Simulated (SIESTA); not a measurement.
# Energy of V along an even scaling of the cell

System: V (P6₃/mmc, 2 atoms in the cell).
Method: Kohn-Sham DFT of a periodic cell, PBEsol, PseudoDojo 0.4 standard, converted to PSML, spin-polarised (SIESTA 5.4.2).

The 7 runs differ only in the geometry, by an even scaling of the cell at fixed fractional positions. The structure derives from a Materials Project entry.

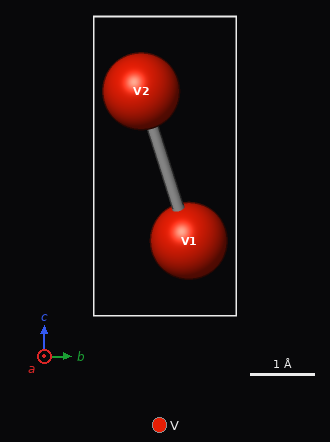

Figure 1. The structure of run 4 (ball-and-stick view of the cell of the calculation, along the a axis; atoms are numbered from 1 in the order of the input). An atom can appear more than once, as a periodic image.

## Input of run 4
```
SystemName                      V
SystemLabel                     V
NumberOfSpecies                 1
NumberOfAtoms                   2
%block ChemicalSpeciesLabel
  1  23 V
%endblock ChemicalSpeciesLabel

LatticeConstant                 1.0 Ang
%block LatticeVectors
     2.6042941027     0.0000000000     0.0000000000
    -1.3021470513     2.2553848518     0.0000000000
     0.0000000000     0.0000000000     4.7233360000
%endblock LatticeVectors
AtomicCoordinatesFormat         Fractional
%block AtomicCoordinatesAndAtomicSpecies
     0.3333333333     0.6666666667     0.2500000000  1  V
     0.6666666667     0.3333333333     0.7500000000  1  V
%endblock AtomicCoordinatesAndAtomicSpecies

%block kgrid.MonkhorstPack
    9   0   0  0.0
    0   9   0  0.0
    0   0   4  0.0
%endblock kgrid.MonkhorstPack
XC.Functional                   GGA
XC.Authors                      PBEsol
PAO.BasisSize                   DZP
PAO.EnergyShift                 0.003 Ry
Mesh.Cutoff                     800 Ry
Spin                            polarized
%block DM.InitSpin
    1   2.000
    2   2.000
%endblock DM.InitSpin
OccupationFunction              FD
ElectronicTemperature           0.05 eV
MaxSCFIterations                200
SCF.MustConverge                false
SCF.Mixer.Method                Pulay
SCF.Mixer.Weight                0.1
SCF.Mixer.History               10
SCF.DM.Tolerance                5.0e-05
SCF.H.Tolerance                 1.0e-03 eV
WriteForces                     true
Charge.Mulliken                 end
%block PAO.Basis
  V 5
  n=3 0 2
    2.997 0.000
  n=4 0 2
    8.412 0.000
  n=3 1 2
    3.380 0.000
  n=4 1 1
    8.412
  n=3 2 2
    5.772 0.000
%endblock PAO.Basis
```

Command:
```bash
siesta < V.fdf > V.out 2>&1
```

Run 6 differs from it as follows:
```diff
-     2.6042941027     0.0000000000     0.0000000000
-    -1.3021470513     2.2553848518     0.0000000000
-     0.0000000000     0.0000000000     4.7233360000
+     2.6385650605     0.0000000000     0.0000000000
+    -1.3192825302     2.2850643718     0.0000000000
+     0.0000000000     0.0000000000     4.7854922858
```

## Results, with one run withheld

| run | volume per atom (Å³) | free energy per atom, from the lowest run given (meV) | pressure (GPa) |
| --- | --- | --- | --- |
| 1 | 13.039 | 6.01 | 5.74 |
| 2 | 13.317 | 0.00 | 1.41 |
| 3 | 13.594 | 0.88 | −2.42 |
| 4 | 13.872 | 8.05 | −5.86 |
| 5 | 14.149 | 21.18 | −9.20 |
| 6 | 14.427 | ? | ? |
| 7 | 14.704 | 62.77 | −14.53 |

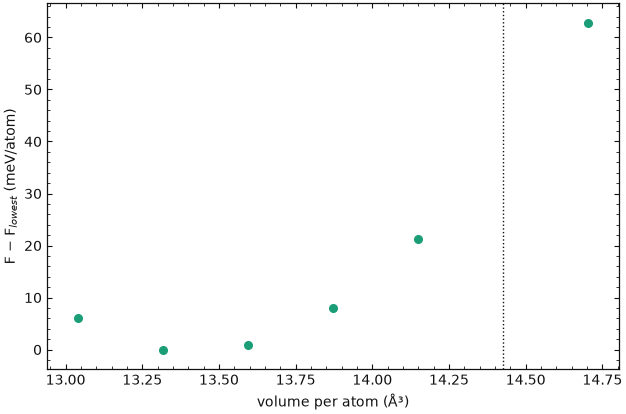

Figure 2. Free energy per atom of the runs given; the dotted line marks run 6.

Estimate the energy of run 6 from the others.

A cubic polynomial in V^(−2/3) (the Birch–Murnaghan form), fitted to the 6 runs given, misses them by at most 0.06 meV per atom. With x = V^(−2/3) − 0.17414 Å⁻², it reads F = 4.4928 − 3359.6 x + 5.7296e+05 x² − 1.2617e+06 x³ (meV per atom). At run 6 it gives 39.55 meV per atom, and the run itself gives 39.63. The slope of the fit gives a pressure −dF/dV of −12.07 GPa there, and the run prints −12.07 GPa. The fit has its minimum at 13.417 Å³ per atom, where V d²F/dV² gives 187 GPa. Cell shape and fractional positions are held, so this is the stiffness under even scaling; the relaxed bulk modulus wasn't computed.

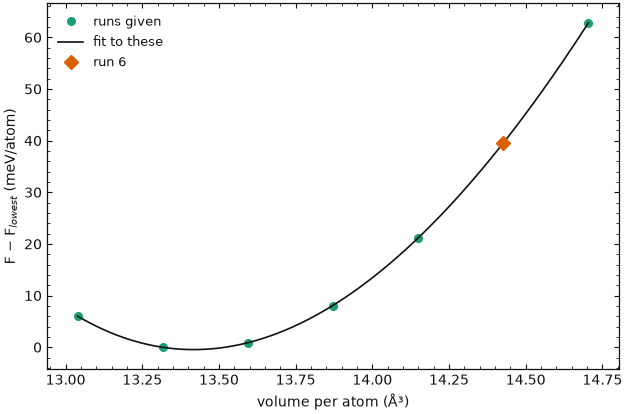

Figure 3. The fit and the withheld run.

## Some lines of the output (run 6)
```
[...]
outcell: Cell volume (Ang**3)        :     28.8531
stepf: Fermi-Dirac step function
siesta: Etot    =     -4009.439438
siesta: FreeEng =     -4009.453892
        iscf     Eharris(eV)        E_KS(eV)     FreeEng(eV)     dDmax    Ef(eV) dHmax(eV)
siesta: E_KS(eV) =            -4011.1359
siesta: E_KS - E_eggbox =     -4011.1359
siesta: Etot    =     -4011.135927
siesta: FreeEng =     -4011.166984
siesta:         Fermi =      -7.684872
siesta: Cell volume =         28.853126 Ang**3
    Orbital volume contribution        =           2.641200 eV
```

Notes: Points of doubt noted for this run: mulliken charges of long orbitals. With a small basis of atomic orbitals these values can differ much from converged plane-wave results.

Timing: 7 timed runs behind this (PBEsol single point; inputs of 2 atoms) needed 2.5 to 3.5 min of wall time each (median 2.9 min), on one thread of Arm Neoverse V2. Launch command of the longest: `siesta V.fdf > V.out 2>&1`. The hosts were shared with other jobs, which can slow a run.
